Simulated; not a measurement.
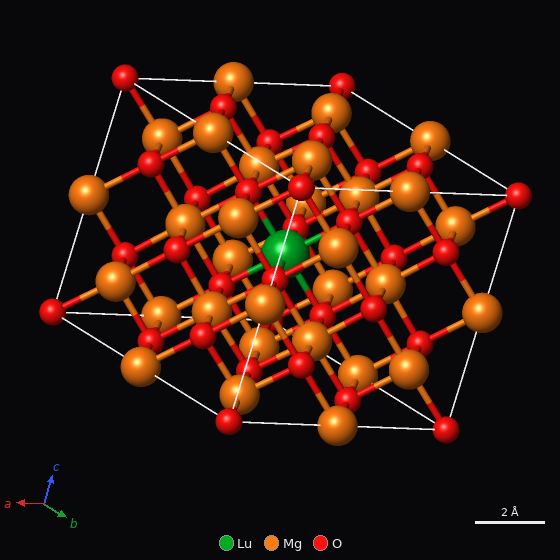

The structure above is drawn in ball-and-stick style and viewed from a general direction. The wireframe shows the supercell. The host is MgO, in a cell of 32 sites, and the cell is neutral.

### What kind of defect was put in?

Lutetium on a magnesium site (a substitutional impurity). It is bonded to six O in an octahedral arrangement at about 2.2 Å.

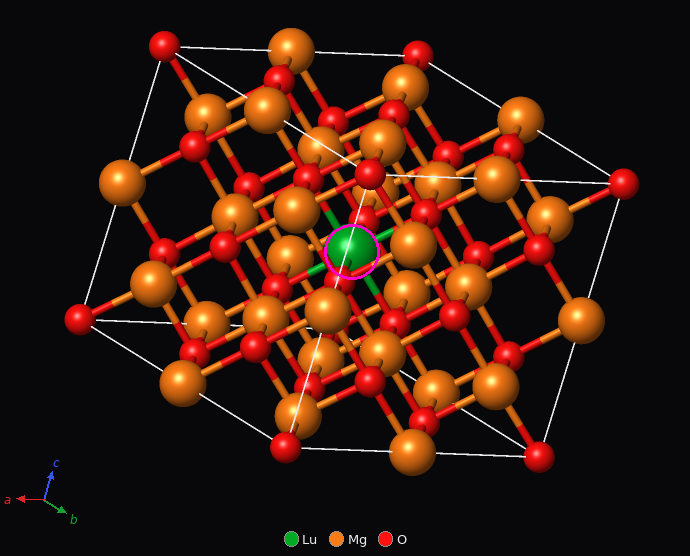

The same cell with a ring at the defect's site.

The atoms were relaxed in the host's cell with DFT PBEsol, scalar-relativistic, plane waves, PAW.

The PBEsol relaxation behind this (32 atoms in its input) took 25 s of wall time on 8 threads of Arm Neoverse V1, with a peak memory of 1.2 GiB. The machine was shared, and the program was a development build.
